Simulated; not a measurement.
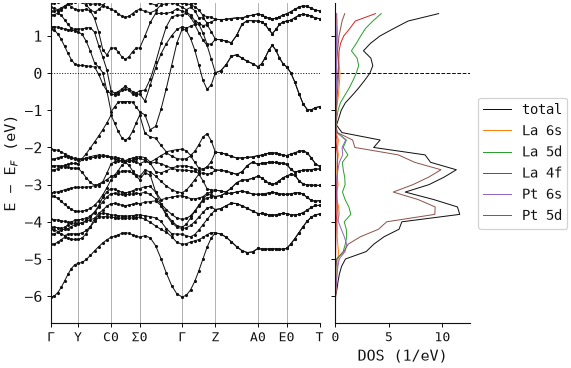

Band structure and density of states of LaPt, space group Cmcm, 4 atoms in the cell. Method: DFT, PBE, PAW with the program's default frozen-core files, scalar-relativistic, no spin polarisation, 10×10×8 k mesh. Energies are counted from the Fermi level. The path runs straight from each named point to the next. The partial curves are projected on Löwdin-orthogonalised atomic shells.

A metal: 3 bands cross the Fermi level along this path. At Σ0 the nearest levels lie 0.47 eV below and 0.67 eV above the Fermi level. The density of states at the Fermi level is about 3.1 per eV and cell (mean within 0.25 eV), or 0.79 per atom. By projected weight, the states within 0.3 eV of the Fermi level are La 5d (65 %) and La 6s (15 %).

Spin-orbit coupling is left out, which matters for Pt.

Time and hardware: the run behind this (4 atoms in its input) took 58 s on one thread (processor not recorded). The program was a development build.
